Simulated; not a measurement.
# Mending a single-point calculation on MgCdTe2

System: MgCdTe2 (4 atoms in the cell).
Method of the first run: DFT, PBE, plane waves, PAW.

The structure derives from a Materials Project entry. Text and figures count atoms from 1; the logs count them from 0 in places.

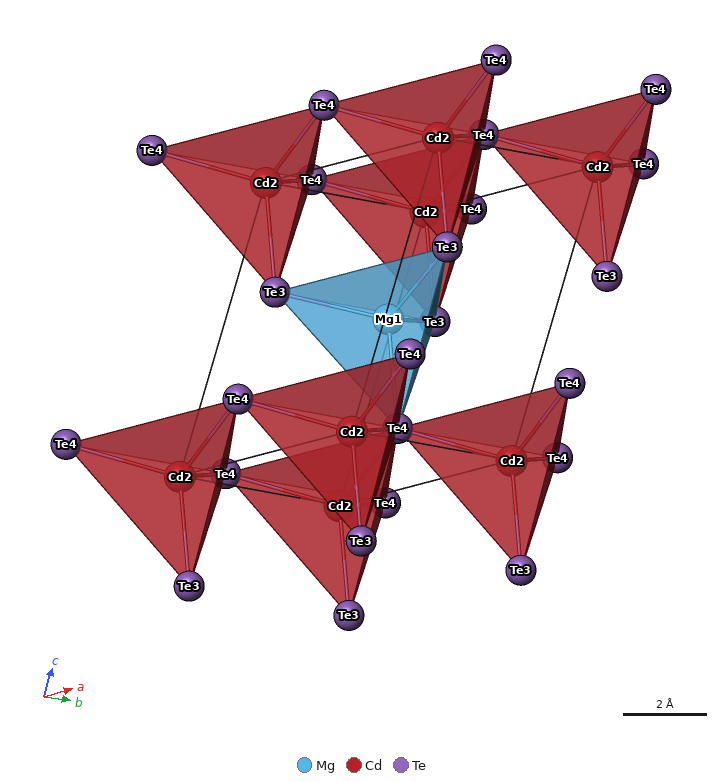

Fig. 1: The structure as given in the input (polyhedral view of the reduced cell, seen at an oblique angle; polyhedra are completed across the faces of the cell; atoms are numbered from 1 in the order of the input).

The input, the first run:
```yaml
crystal:
  lattice:
    - [2.3229805754, 1.3411734605, 7.5626416269]
    - [-2.3229805754, 1.3411734605, 7.5626416269]
    - [0.0, -2.6823469211, 7.5626416269]
  atoms:
    - { symbol: Mg, position: [0.5032266874, 0.5004851082, 0.5026079181] }
    - { symbol: Cd, position: [0.9986939616, 0.9996078213, 0.998900218] }
    - { symbol: Te, position: [0.8724402847, 0.8733541444, 0.8726465411] }
    - { symbol: Te, position: [0.3756400663, 0.376553926, 0.3758463227] }
basis:
  ecutwfcs: 420
kpoints:
  mp_grid: { grid: [6, 6, 6] }
hamiltonian:
  xc: pbe
scf:
  occupations: { method: gaussian, width: 0.05 }
  max_iter: 50
output:
  forces: true
  eigenvalues: true
  stress: true
```

Command:
```bash
dft run input.yaml --threads 1 --pin off --max-ram 2560MiB --backend cpu --events-out ev --progress --plain --runs-dir out
```

Hardware: 1 thread of Arm Neoverse V2, 128 GiB of memory available, shared host.

Output (the first run):
```
Error: YAML parse error: error: line 12 column 3: unknown field `ecutwfcs`, expected one of ecutwfc, ecutrho_ratio, smooth_cutoff_half_width, xc_grid, low_memory, fft_grid_basis, precision, gaussian, splines
  --> <input>:12:3
   |
10 |     - { symbol: Te, position: [0.3756400663, 0.376553926, 0.3758463…
11 | basis:
12 |   ecutwfcs: 420
   |   ^ unknown field `ecutwfcs`, expected one of ecutwfc, ecutrho_ratio, smooth_cutoff_half_width, xc_grid, low_memory, fft_grid_basis, precision, gaussian, splines
13 | kpoints:
14 |   mp_grid: { grid: [6, 6, 6] }
   |
```

### What should be changed in this input?

The input was spoiled on purpose: a misspelt key (`basis.ecutwfc`). The program refused the input: “YAML parse error: error: line 12 column 3: unknown field `ecutwfcs`, expected one of ecutwfc, ecutrho_ratio, smooth_cutoff_half_width, xc_grid, low_memory, fft_grid_basis, precision, gaussian, splines --> <input>:12:3 | 10 | - { symbol: Te, position: [0.3756400663, 0.376553926, 0.3758463… 11 | basis: 12 | ecutwfcs: …”

A run of the same system that converges differs from this input as follows (lines with − go, lines with + come):
```diff
-  ecutwfcs: 420
+  ecutwfc: 420
-  max_iter: 50
```

Output, shortened to warnings, some set-up lines, iterations and results (the second run):
```
Basis set: ecut = 420 eV, 2779 PW (Γ), FFT grids on a1−a3, a2−a3, a3, exchange–correlation on 64×64×108 points (8 copies of the dense FFT grid, shifted against one another)
Symmetry: 1 space group operations
k-points: 112 of 216 (time reversal used)
Initial density: superposition of atomic densities (neutral atoms: chi_scale 0, normalization atom), corrected by the library's trained network
[...]
SCF iter   1: F=—  HF=-24140.847689 eV  |F-HF|=—  |Δ(HF+E_count)|=         —  Δρ=1.12e-3  dr2=5.13e-3  ethr=1.77e-3  ⟨swp⟩=8.1  Hψ=18580  notcnv=0  defer=3
SCF iter   2: F=—  HF=-24140.846785 eV  |F-HF|=—  |Δ(HF+E_count)|=   9.04e-4  Δρ=6.38e-4  dr2=1.62e-3  ethr=8.27e-6  ⟨swp⟩=2.0  Hψ=7732  notcnv=0  defer=32
SCF iter   3: F=—  HF=-24140.846592 eV  |F-HF|=—  |Δ(HF+E_count)|=   1.93e-4  Δρ=2.71e-4  dr2=9.93e-5  ethr=2.61e-6  ⟨swp⟩=2.0  Hψ=5458  notcnv=0  defer=8
SCF iter   4: F=—  HF=-24140.846589 eV  |F-HF|=—  |Δ(HF+E_count)|=   3.28e-6  Δρ=1.01e-4  dr2=2.55e-5  ethr=1.60e-7  ⟨swp⟩=2.2  Hψ=6787  notcnv=0  defer=8
SCF iter   5: F=—  HF=-24140.846610 eV  |F-HF|=—  |Δ(HF+E_count)|=   2.05e-5  Δρ=4.42e-5  dr2=4.63e-6  ethr=4.12e-8  ⟨swp⟩=2.3  Hψ=6059  notcnv=0  defer=9
SCF iter   6: F=—  HF=-24140.846611 eV  |F-HF|=—  |Δ(HF+E_count)|=   1.43e-6  Δρ=1.55e-5  dr2=4.21e-7  ethr=7.46e-9  ⟨swp⟩=2.0  Hψ=7233  notcnv=0  defer=10
SCF iter   7: F=-24140.846612 eV  HF=-24140.846612 eV  |F-HF|=9.77e-8  |Δ(HF+E_count)|=   6.96e-7  Δρ=4.48e-6  dr2=4.02e-8  ethr=1.61e-10  ⟨swp⟩=9.4  Hψ=19368  notcnv=0
SCF 1 converged in 7 iterations: F = -24140.846612 eV  dr2 = 4.02e-8
SCF converged after 7 iterations
Free energy (F): -24140.846612 eV
Harris-Foulkes:  -24140.846612 eV  (|F-HF|=9.77e-8)
Internal energy: -24140.846612 eV  (E = F + TS)
E sigma→0 (E₀):  -24140.846612 eV
Fermi energy:    6.107295 eV
--- Per-component energies (eV) ---
  E_band       = -1496.085384
  E_kinetic    = 940.526346
  E_local      = -9127.394051  (includes V_loc(G=0)·N_el)
  E_nonlocal   = -490.855906
  E_hartree    = 4489.410644
  E_xc         = -453.481319
  E_vxc        = -466.209891  (∫ρ·V_xc dr)
  E_paw        = -13701.936125  (= ΣΔE_a)
  E_vpaw       = -1330.972985  (= ΣTr[D̂ρ^β])
  E_aug_tail   = -0.000372  (compensation charges beyond the density's cutoff)
  E_ewald      = -5797.115829
  E_smearing   = -0.000000  (= −TS)
  E_closure    = 0.000000  (closes the sum)
  Σ components = -24140.846612   (vs F -24140.846612, Δ=0.00e0)
--- Forces (eV/Å), atoms counted from 1 ---
  atom   1  Mg    -0.03548223     0.01148387    -0.17342255
  atom   2  Cd    -0.00085285     0.00027421     0.03420116
  atom   3  Te     0.03462263    -0.01121337     0.04025270
  atom   4  Te     0.00171312    -0.00054492     0.09897830
  max |Σ_I F_I| component: 9.61e-6 eV/Å
--- Stress (GPa, compression-positive) ---
        0.131289      -0.040027       0.023925
       -0.040027       0.105591      -0.007808
        0.023925      -0.007808      -0.225925
  P = ⅓ Tr σ = 0.0037 GPa (0.037 kbar)
```

The two runs side by side:

| quantity | the first run | the second run |
| --- | --- | --- |
| outcome | refused | converged |
| free energy per atom (eV) | – | −6035.2117 |
| gap on the mesh (eV) | – | 1.23 |
| pressure (GPa) | – | 0.00 |
| volume per atom (Å³) | – | 35.34 |
| largest force (eV/Å) | – | 0.177 |
| SCF iterations | – | 7 |
| irreducible k-points | – | 112 |
| plane waves at Γ | – | 2779 |
